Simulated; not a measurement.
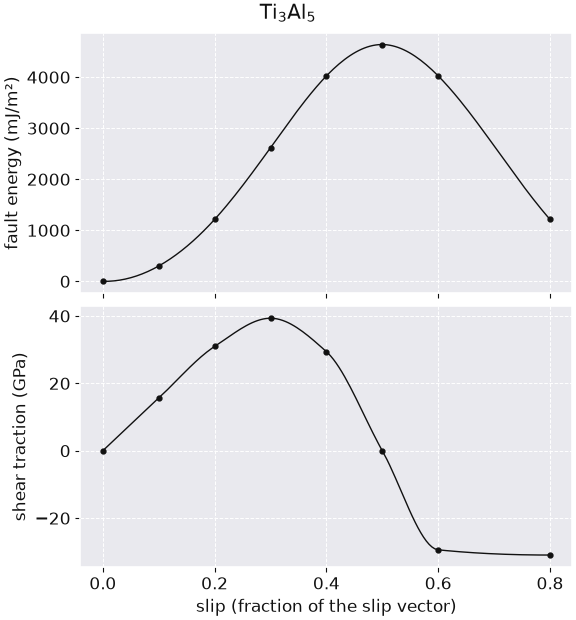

The plot gives the computed fault energy and shear traction against slip for Ti₃Al₅, space group P4/mmm (No. 123).

The given structure:
```
CELL_PARAMETERS angstrom
-3.88330 0.00000 0.00000
0.00000 -3.88330 0.00000
0.00000 0.00000 16.59377
ATOMIC_POSITIONS crystal
Ti 0.00000 0.00000 0.18690
Ti 0.00000 0.00000 0.68690
Ti 0.50000 0.50000 0.43690
Ti 0.50000 0.50000 0.93690
Ti 0.50000 0.50000 0.18690
Ti 0.50000 0.50000 0.68690
Al 0.00000 0.50000 0.06308
Al 0.00000 0.50000 0.56308
Al 0.00000 0.50000 0.31072
Al 0.00000 0.50000 0.81072
Al 0.50000 0.00000 0.06308
Al 0.50000 0.00000 0.56308
Al 0.50000 0.00000 0.31072
Al 0.50000 0.00000 0.81072
Al 0.00000 0.00000 0.43690
Al 0.00000 0.00000 0.93690
```

Calculation: rigid slide of a crystal across a plane by tilting cell vector c, one fault a cell, unrelaxed, by plane-wave density functional theory with PAW datasets, free energies less that of the undisturbed cell; scalar-relativistic. Level: PBEsol, no spin polarisation.

wave cutoff 420 eV; k mesh 10×10×3; occupations Gaussian; smearing width 0.15 eV; k shift (0, 0, 0) (mesh steps); start relaxed; height of the cut 0 (fraction of cell vector c); slip vector (1, 0) (multiples of cell vectors a and b).

The points at slip 0.6 and 0.8 follow from computed ones by symmetry.

**How high is the barrier to slip, and is there a metastable fault?**

The highest fault energy among the points, the barrier to rigid slip along this vector, is 4640 mJ/m² at slip 0.5; no local minimum, hence no metastable fault, shows among the points.

**How does the shear traction vary with slip?**

It goes from 0.00 GPa at slip 0.0 to −30.95 GPa at 0.8, not monotonically, with a high of 39.32 GPa at 0.3.

Timing: 6 of the runs behind this (PBEsol single point; inputs of 16 atoms) needed 14 to 83 s of wall time each (median 58 s), on 2 threads of Arm Neoverse V2. Launch command: `dft run input.yaml --threads 2 --pin off --max-ram 5120MiB --backend cpu --events-out ev --progress --plain --runs-dir out`. The hosts were shared with other jobs. The program was a development build.
